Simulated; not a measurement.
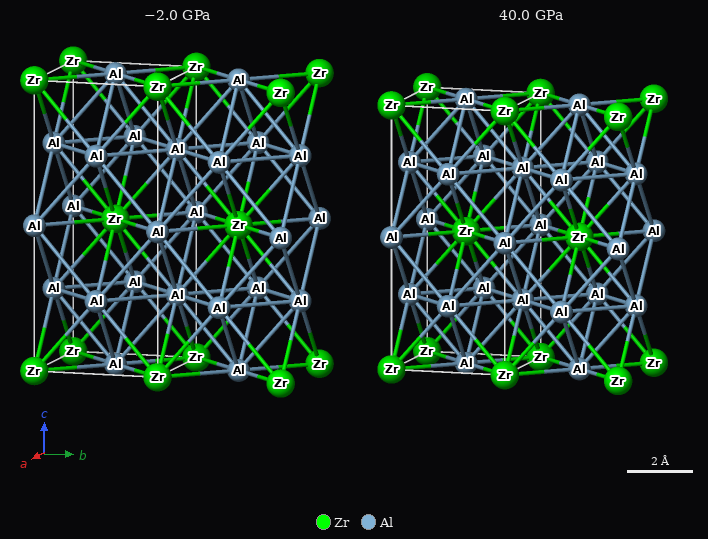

Crystalline ZrAl₃ (set up in I4/mmm), relaxed (cell and atoms) at several target pressures. The picture shows the first and the last member. A ball-and-stick model of the conventional cell (2 times the calculation's cell), repeated 1 × 2 × 1 with one cell outlined, seen slightly off an axis. Lengths and directions refer to the drawn axes.

Computed with an electronic-structure code: DFT PBE, scalar-relativistic, plane waves, PAW. Set-up: plane-wave cutoff 420 eV; k-point mesh 16 × 16 × 16; occupations gaussian; smearing width 0.1 eV; no spin polarisation; cell and atoms relaxed; force threshold 0.008 eV/Å.

```json
{"pressure (GPa)": "−2.0", "volume (Å³/atom)": "18.050", "a (Å)": "3.986", "c (Å)": "9.090"}
{"pressure (GPa)": "0.0", "volume (Å³/atom)": "17.684", "a (Å)": "3.960", "c (Å)": "9.021"}
{"pressure (GPa)": "2.0", "volume (Å³/atom)": "17.355", "a (Å)": "3.937", "c (Å)": "8.959"}
{"pressure (GPa)": "5.0", "volume (Å³/atom)": "16.912", "a (Å)": "3.905", "c (Å)": "8.874"}
{"pressure (GPa)": "10.0", "volume (Å³/atom)": "16.279", "a (Å)": "3.858", "c (Å)": "8.751"}
{"pressure (GPa)": "20.0", "volume (Å³/atom)": "?", "a (Å)": "?", "c (Å)": "?"}
{"pressure (GPa)": "40.0", "volume (Å³/atom)": "13.884", "a (Å)": "3.668", "c (Å)": "8.257"}
```

> Fill in the missing row.

Murnaghan's form V = V₀(1 + B′P/B₀)^(−1/B′), with V₀ = 17.684 Å³ from the row at zero pressure, fits the other rows with B₀ = 103 GPa and B′ = 3.64 (largest miss 0.006 Å³). At 20.0 GPa it gives 17.684 × (1 + 3.64 × 20.0/103)^(−1/3.64) = 15.268 Å³ per atom. The calculation gives 15.281 Å³/atom (a = 3.781 Å, c = 8.550 Å). The estimate is 0.013 Å³/atom too low. From the first member to the last: Al–Al 3.022 → 2.761 Å, Al–Zr 3.022 → 2.761 Å, Al–Zr 2.818 → 2.593 Å.

The whole series:

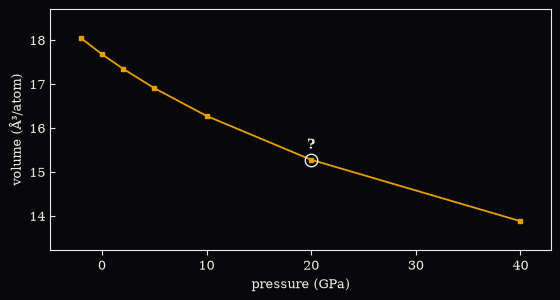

Cost: 7 of the runs behind this (inputs of 4 atoms) needed 38 to 55 s of wall time each (median 45 s), on one thread of Intel Xeon 6975P-C (Granite Rapids). Among them: PBE cell relaxation, 55 s. Launch command: `dft run input.yaml --threads 1 --pin off --max-ram 2560MiB --backend cpu --events-out ev --progress --plain --runs-dir out`. The hosts were shared, so the times are rough. The program was a development build.
